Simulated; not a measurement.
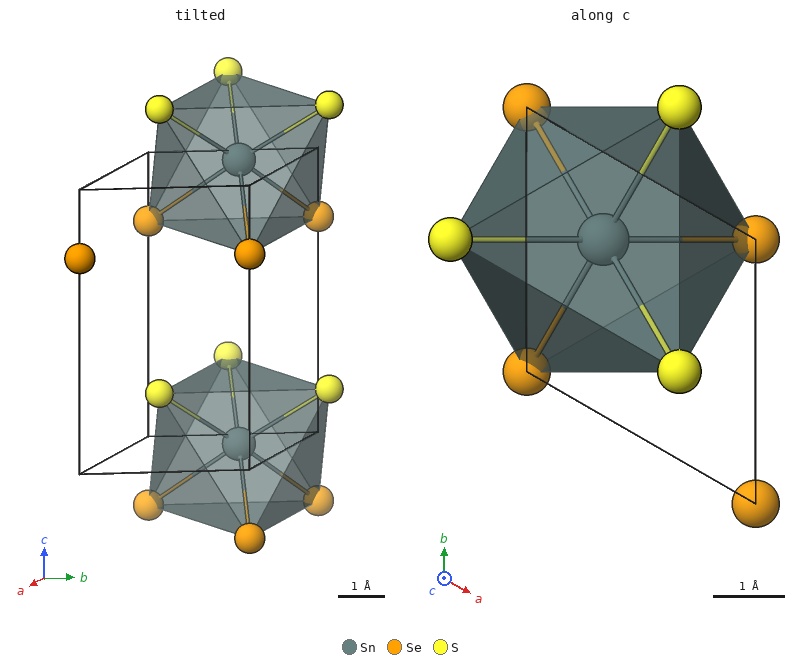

This polyhedral model is shown slightly off an axis and along the c axis. The edges of the conventional unit cell are marked. Some atoms of the next cells are drawn as well.

SnSeS, space group P3m1 (No. 156), a = 3.744 Å, b = 3.744 Å, c = 6.413 Å, α = 90.00°, β = 90.00°, γ = 120.00°. The structure was taken from a structure listed in the Materials Project. The cell was then strained or its atoms displaced on purpose. A calculation with the program used it as input.

This one geometry was computed with an electronic-structure code (DFT, plane waves, PAW) at three levels of theory: r2SCAN, HSE06 and PBE.

### Which level gives the highest pressure at this volume, and what does that say about its equilibrium volume?

Highest: PBE (2.3 GPa), which points to the largest equilibrium volume. Lowest, with the smallest volume: HSE06 (-0.6 GPa). Levels within 0.5 GPa of each other can't be told apart.

### How does the band gap change with the level of theory?

PBE: a gap of 0.93 eV, indirect; r2SCAN: a gap of 1.22 eV, indirect; HSE06: a gap of 1.63 eV, indirect.

### Collect the results in a table.

| level | cutoff (eV) | k-mesh of the run's cell | gap (eV) | pressure (GPa) |
| --- | --- | --- | --- | --- |
| r2SCAN | 500 | 12×12×4 | 1.22 | 0.2 |
| HSE06 | 420 | 6×6×4 | 1.63 | -0.6 |
| PBE | 420 | 12×12×4 | 0.93 | 2.3 |

Gaps are taken on the k-mesh, the band path or extra points of each run.

Wall times with 3 atoms in the input: PBE single point, 3.9 s; r2SCAN single point, 7.6 s; HSE06 single point, 85 s. They ran on 4 threads of Arm Neoverse V1. Launch command: `dft run input.yaml --threads 4 --pin off --max-ram 4608MiB --backend cpu --events-out ev --progress --plain --runs-dir out`. The times give a sense of scale, and aren't a controlled comparison. The hosts were shared, and the program was a development build.
